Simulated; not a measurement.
## KBr: 5 runs along one coordinate

System: KBr (2 atoms in the cell).
Method: DFT, r2SCAN, PAW with the program's default frozen-core files, scalar-relativistic; levels at fixed fractional wave vectors of a strained or displaced cell, no spin polarisation.

The 5 runs differ only in the geometry, by a strain of the cell at fixed fractional positions. Against run 3, the strain is εxx = η, εyy = η and εzz = −0.24 η. The structure derives from an entry of the Crystallography Open Database.

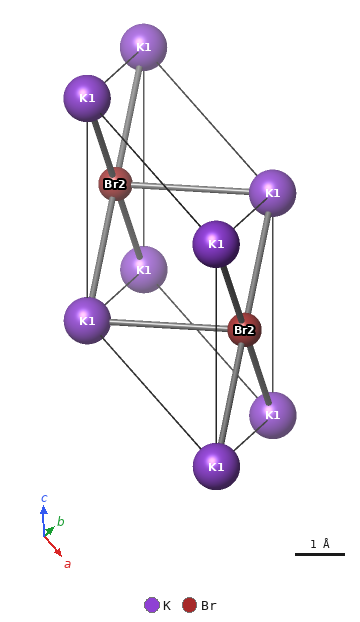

Figure 1. The structure of run 3 (ball-and-stick view of the reduced cell, seen slightly off an axis; atoms are numbered from 1 in the order of the input).

**Input of run 3**
```yaml
crystal:
  lattice:
    - [3.31873605537, 3.31873605537, 0.0]
    - [-3.31873605537, 3.31873605537, 0.0]
    - [0.0, 3.31873605537, 3.30111770783]
  atoms:
    - { symbol: K, position: [0.0, 0.0, 0.0] }
    - { symbol: Br, position: [0.5, 0.5, 0.0] }
kpoints:
  mp_grid: { grid: [6, 6, 6] }
scf:
  occupations: { method: fixed }
  convergence: { dr2_threshold: 1.0e-10 }
hamiltonian:
  xc: r2scan
  pseudopotentials: { kind: paw }
output:
  forces: true
  stress: true
  eigenstates:
    kpoints:
      - [0.0, 0.0, 0.0]
      - [-0.5, -0.5, -0.5]
      - [-0.5, 0.5, 0.0]
      - [0.0, 0.0, -0.5]
      - [0.0, -0.5, -0.5]
      - [0.0, 0.5, 0.0]
      - [-0.5, 0.0, 0.0]
      - [-0.5, 0.0, -0.5]
  eigenvalues: true
```

Command:
```bash
dft run input.yaml --threads 1 --pin off --max-ram 3072MiB --backend cpu --events-out ev --progress --plain --runs-dir out
```

Lattice vectors (Å) and fractional positions of run 3:
```
   3.318736    3.318736    0.000000
  -3.318736    3.318736    0.000000
   0.000000    3.318736    3.301118
K   0.000000  0.000000  0.000000
Br  0.500000  0.500000  0.000000
```

Run 4 differs from it as follows:
```diff
-    - [3.31873605537, 3.31873605537, 0.0]
-    - [-3.31873605537, 3.31873605537, 0.0]
-    - [0.0, 3.31873605537, 3.30111770783]
+    - [3.33524718003, 3.33524718003, 0.0]
+    - [-3.33524718003, 3.33524718003, 0.0]
+    - [0.0, 3.33524718003, 3.29710180736]
```

**Results, with one run withheld**

| run | strain parameter η (%) | free energy per atom, from the lowest run given (meV) | pressure (GPa) | gap on the mesh (eV) |
| --- | --- | --- | --- | --- |
| 1 | −2.4860 | 4.28 | 0.68 | 5.16 |
| 2 | −1.4921 | 0.97 | 0.33 | 5.12 |
| 3 | 0.0000 | 0.00 | −0.12 | 5.04 |
| 4 | 0.4977 | ? | ? | ? |
| 5 | 1.4941 | 3.06 | −0.46 | 4.96 |

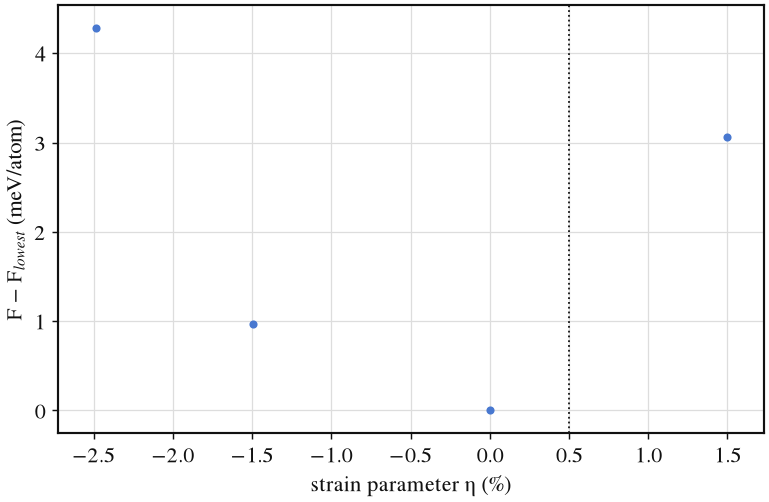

Figure 2. Free energy per atom of the runs given; the dotted line marks run 4.

What should run 4 give?

A quadratic polynomial in the coordinate, fitted to the 4 runs given, misses them by at most 0.10 meV per atom. With x = η + 0.6210, it reads F = −0.12546 − 0.53086 x + 0.96873 x² (meV per atom). At run 4 it gives 0.49 meV per atom, and the run itself gives 0.61. The fit has its minimum at η = −0.3470 %. The gap on the mesh goes, without turning, from 5.16 eV in run 1 to 4.96 eV in run 5; run 4 has 5.02 eV. These are gaps of this functional on this mesh, which can miss the band edges; they aren't the measured gap.

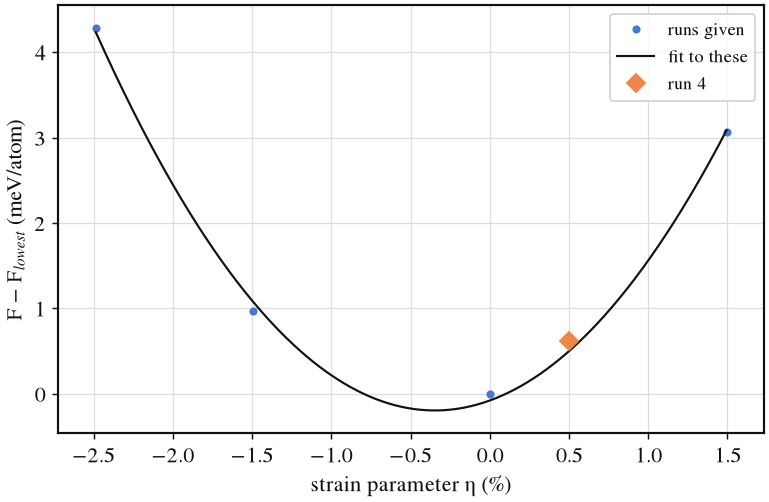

Figure 3. The fit and the withheld run.

**Output, shortened to warnings, some set-up lines, iterations and results (run 4)**
```
Basis set: ecut = 500 eV, 1869 PW (Γ), exchange–correlation on 144×144×144 points (64 copies of the dense FFT grid, shifted against one another)
Symmetry: 16 space group operations
k-points: 30 of 216
Initial density: superposition of atomic densities (neutral atoms: chi_scale 0, normalization atom), corrected by the library's trained network
[...]
SCF iter   1: F=—  HF=-4339.298448 eV  |F-HF|=—  |Δ(HF+E_count)|=         —  Δρ=2.48e-3  dr2=3.51e-3  dr2_τ=2.21e-3  ethr=1.77e-3  ⟨swp⟩=5.3  Hψ=1979  notcnv=0  defer=49
SCF iter   2: F=—  HF=-4339.311584 eV  |F-HF|=—  |Δ(HF+E_count)|=   1.31e-2  Δρ=1.04e-3  dr2=2.90e-4  dr2_τ=6.70e-5  ethr=2.19e-5  ⟨swp⟩=3.0  Hψ=939  notcnv=0  defer=59
SCF iter   3: F=—  HF=-4339.311684 eV  |F-HF|=—  |Δ(HF+E_count)|=   9.97e-5  Δρ=4.08e-4  dr2=4.24e-5  dr2_τ=5.22e-6  ethr=1.81e-6  ⟨swp⟩=2.3  Hψ=639  notcnv=0  defer=59
SCF iter   4: F=—  HF=-4339.311710 eV  |F-HF|=—  |Δ(HF+E_count)|=   2.61e-5  Δρ=6.05e-5  dr2=8.66e-7  dr2_τ=6.02e-7  ethr=2.65e-7  ⟨swp⟩=3.0  Hψ=641  notcnv=0  defer=55
SCF iter   5: F=—  HF=-4339.311713 eV  |F-HF|=—  |Δ(HF+E_count)|=   3.76e-6  Δρ=6.02e-6  dr2=1.14e-8  dr2_τ=3.72e-9  ethr=5.41e-9  ⟨swp⟩=2.0  Hψ=552  notcnv=0
SCF iter   6: F=—  HF=-4339.311713 eV  |F-HF|=—  |Δ(HF+E_count)|=   3.07e-8  Δρ=4.14e-7  dr2=1.01e-10  dr2_τ=2.28e-11  ethr=1.00e-12  ⟨swp⟩=6.8  Hψ=2700  notcnv=0
SCF iter   7: F=-4339.311713 eV  HF=-4339.311713 eV  |F-HF|=1.82e-12  |Δ(HF+E_count)|=  4.73e-11  Δρ=5.84e-8  dr2=1.93e-12  dr2_τ=2.36e-13  ethr=1.00e-12  ⟨swp⟩=4.0  Hψ=1170  …
SCF 1 converged in 7 iterations: F = -4339.311713 eV  dr2 = 1.93e-12
NSCF: frozen V_eff on 8 k-points
SCF converged after 7 iterations
Free energy (F): -4339.311713 eV
Harris-Foulkes:  -4339.311713 eV  (|F-HF|=1.82e-12)
Internal energy: -4339.311713 eV  (E = F + TS)
E sigma→0 (E₀):  -4339.311713 eV
Fermi energy:    0.532819 eV
--- Per-component energies (eV) ---
  E_band       = -146.815654
  E_kinetic    = 388.676074
  E_local      = -846.641542  (includes V_loc(G=0)·N_el)
  E_nonlocal   = 82.360255
  E_hartree    = 274.773211
  E_xc         = -385.614971
  E_vxc        = -302.254233  (∫ρ·V_xc dr)
  E_paw        = -3057.972727  (= ΣΔE_a)
  E_vpaw       = -35.683325  (= ΣTr[D̂ρ^β])
  E_aug_tail   = -0.000002  (compensation charges beyond the density's cutoff)
  E_vtau       = 17.180732  (kinetic-family band-sum trace: ∫τ·v_τ [+ j·A + Jᵃ·Aᵃ] dr)
  E_ewald      = -794.537632
  E_core_change = -0.354379  (= ΣΔE_core)
  E_smearing   = -0.000000  (= −TS)
  E_closure    = 0.000000  (closes the sum)
  Σ components = -4339.311713   (vs F -4339.311713, Δ=0.00e0)
--- Forces (eV/Å), atoms counted from 1 ---
  atom   1  K     -0.00000000     0.00000000     0.00000000
  atom   2  Br    -0.00000000    -0.00000000     0.00000000
  max |Σ_I F_I| component: 3.16e-30 eV/Å
--- Stress (GPa, compression-positive) ---
       -0.364536       0.000000       0.000000
        0.000000      -0.364536       0.000000
        0.000000       0.000000       0.002860
  P = ⅓ Tr σ = -0.2421 GPa (-2.421 kbar)
```

Run times: 5 timed runs behind this (inputs of 2 atoms) took 4.5 to 5 s of wall time each (median 5 s), on one thread of Intel Xeon Platinum 8375C (Ice Lake). The hosts were shared with other jobs. The program was a development build.
